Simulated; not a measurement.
Input

```
crystal:
  lattice:
    - [0.0, 2.1261674825, 2.1261674825]
    - [2.1261674825, 0.0, 2.1261674825]
    - [4.2493462858, 4.2493462858, 0.0029886792]
  atoms:
    - { symbol: Ni, position: [0.0, 0.0, 0.0], spin: 2.0, spin_axis: [0.0, 0.0, 1.0] }
    - { symbol: O, position: [0.5000000045, 0.5000000045, 0.2499999932] }
    - { symbol: Ni, position: [0.0, 0.0, 0.5], spin: 2.0, spin_axis: [0.0, 0.0, -1.0] }
    - { symbol: O, position: [0.4999999955, 0.4999999955, 0.7500000068] }
basis:
  ecutwfc: 420
  ecutrho_ratio: 4
kpoints:
  mp_grid: { grid: [10, 10, 5] }
hamiltonian:
  xc: pbe
  hubbard: { sites: [{ species: Ni, l: d, u_eff: 6.2 }] }
scf:
  occupations: { method: gaussian, width: 0.05 }
  lower_state_search: "off"
output:
  forces: true
  stress: true
  eigenvalues: true
  populations: true
  hubbard: { sites: [{ species: Ni, l: d }] }
  dos: { projected: true, de: 0.02 }
  write_density: true
  write_potential: true
  elf: true
  volumetric_format: npy
magnetization:
  noncollinear: true
  spin_orbit: true
checkpoint:
  read: start.run
  write: ck
  compress: false
  write_wavefunctions: false
  write_every: 100000
```

Run with:

```sh
dft run input.yaml --threads 4 --pin off --max-ram 7168MiB --backend cpu --events-out ev --progress --plain --runs-dir out
```

Space group Fm-3m (the symbol depends on the tolerance); started from the NiO prototype; Hubbard U of 6.2 eV on Ni d only.

Theory: DFT PBE+U, spin-orbit coupling, plane waves, PAW.

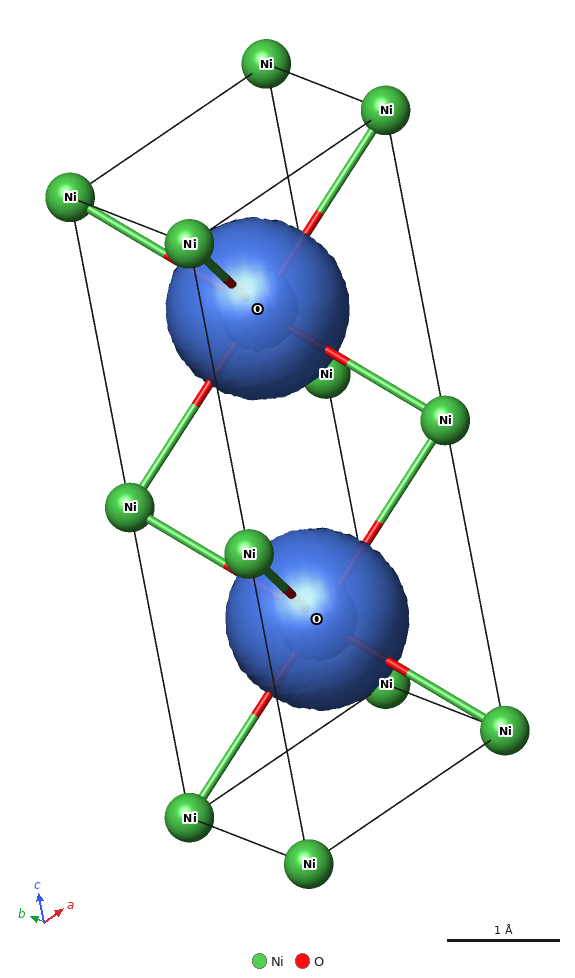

NiO. Isosurface of the electron localisation function at 0.7 (blue), seen slightly off an axis. Only the valence region is drawn (cores and ρ < 0.01 e/Å³ removed). Sticks mark near contacts.

What do the ELF domains correspond to?

The ELF exceeds this value in two regions wrapped around O (the valence shell of each), counted in one cell of 4 atoms. Regions shared between cells count once. Along the contacts the grid gives the following. Ni–O (2.13 Å): the ELF peaks at about 0.80 in the valence shell of O, 0.6 Å from its nucleus, and is about 0.15 at the midpoint (no localised pair shows between them).

Time and hardware: the run behind this (4 atoms in its input, 3 SCF iterations) needed 26 s on 4 threads of Arm Neoverse V2, with a peak memory of 1.2 GiB. The host was shared, and the program was a development build.
